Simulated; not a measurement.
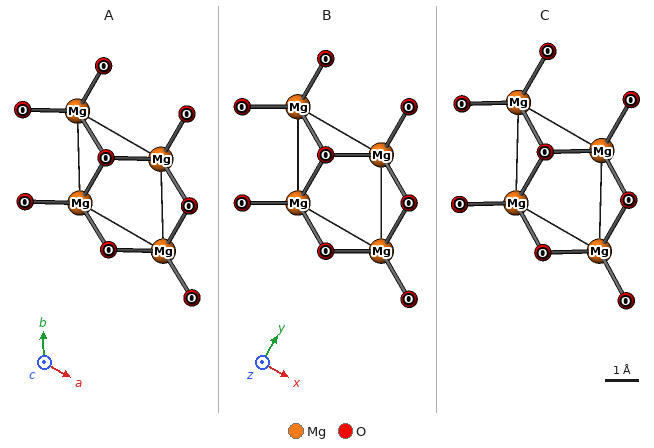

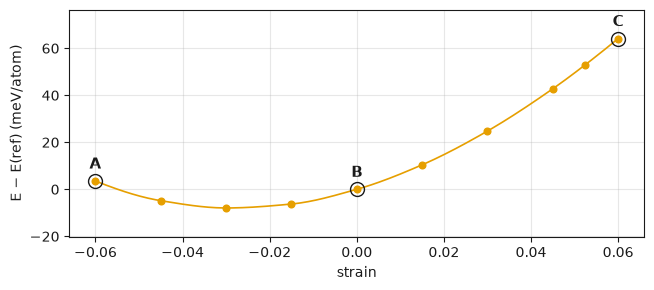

Energy scan for crystalline MgO (P-6m2), in which the cell is strained along y alone, with the atoms kept at their fractional coordinates. x, y and z are the Cartesian axes of the input. The lettered frames are marked on the plot. A ball-and-stick model of the cell of the calculation, seen along the c axis.

All numbers below come from DFT LDA, scalar-relativistic, plane waves, PAW. Set-up: plane-wave cutoff 420 eV; k-point mesh 9 × 9 × 8; occupations gaussian; smearing width 0.05 eV; no spin polarisation. Energies (free energies at the smearing named) are counted from the cell as listed in its source, which wasn't relaxed.

Describe the profile.

Answer. Of the computed points the lowest is at the strain −0.03, −7.9 meV/atom. At the ends of the scan the energy is 3.5 meV/atom (−0.06) and 64.1 meV/atom (0.06). The unrelaxed reference is under a pressure of −9.4 GPa, which tilts the curve. The distortion takes the space group from P-6m2 to Amm2. At the strain −0.06 the cell of the drawing goes b 2.938 → 2.807 Å, γ 120.0° → 121.6°.

Timing: 10 of the runs behind this (LDA single point; inputs of 2 atoms) needed 1.4 to 4.5 s of wall time each (median 3.1 s), on one thread (processor not recorded). The program was a development build.
